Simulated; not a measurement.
System: Li2CrCl4.

Space group C2/m; spin-polarised. Net moment 4.0 μB in the 7-atom cell of the calculation; other magnetic orders weren't tried. The cell comes from a database of computed structures, not from a measurement.

Input file:

```
crystal:
  lattice:
    - [3.743567, -5.077206, 0.0]
    - [3.743567, 5.077206, 0.0]
    - [-0.362339, 0.0, 3.780443]
  atoms:
    - { symbol: Li, position: [0.0, 0.5, 0.5] }
    - { symbol: Li, position: [0.5, 0.0, 0.5] }
    - { symbol: Cr, position: [0.0, 0.0, 0.0], spin: 3.0 }
    - { symbol: Cl, position: [0.241772, 0.241772, 0.464263] }
    - { symbol: Cl, position: [0.236769, 0.763231, 0.0] }
    - { symbol: Cl, position: [0.758228, 0.758228, 0.535737] }
    - { symbol: Cl, position: [0.763231, 0.236769, 0.0] }
magnetization:
  spin_polarized: true
basis:
  ecutwfc: 500
  fft_grid_basis: typed
kpoints:
  mp_grid: { grid: [4, 4, 8] }
hamiltonian:
  xc: pbe
  pseudopotentials: { kind: paw }
scf:
  occupations: { method: gaussian, width: 0.05 }
output:
  forces: true
  stress: true
  eigenvalues: true
  bader: true
  write_density: true
  volumetric_format: npy
  populations: true
  elf: true
```

Command:

```sh
dft run input.yaml --threads 2 --pin off --max-ram 4096MiB --backend cpu --events-out ev --progress --plain --runs-dir out
```

The picture shows the conventional cell (a = 7.49 Å, b = 10.15 Å, c = 3.80 Å, α = 90.00°, β = 95.47°, γ = 90.00°).

The calculation used an electronic-structure code, DFT PBE, scalar-relativistic, plane waves, PAW.

> How does the converged density differ from a superposition of free atoms?

Cl–Cr (2.40 Å): Δρ is +0.06 e/Å³ at the midpoint.
Cl–Li (2.54 Å): Δρ is +0.03 e/Å³ at the midpoint.
Over the whole cell, outside the masked cores, the largest gain, 0.12 e/Å³, lies 0.9 Å from a chlorine nucleus and 1.5 Å from a chromium one, and the largest loss lies at the edge of the masked core of Cr.
In all about 0.15 e an atom is rearranged against the free atoms.
Bader charges: Li +0.91, Cr +1.28 and Cl −0.77 e.

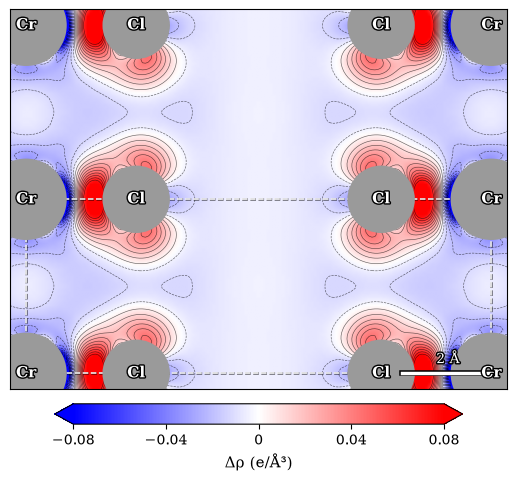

Computed deformation density: a map on the (100) plane of the conventional cell, with grey discs over the atomic cores.

Cores are masked to 0.8 Å (Li), 0.9 Å (Cr) and 0.7 Å (Cl).

In a PAW calculation such maps are meaningful between the atoms, not at the nuclei.

The run behind this (7 atoms in its input) needed 91 s of wall time on 2 threads of Arm Neoverse N1, with a peak memory of 0.69 GiB. The host was shared with other jobs. The program was a development build.
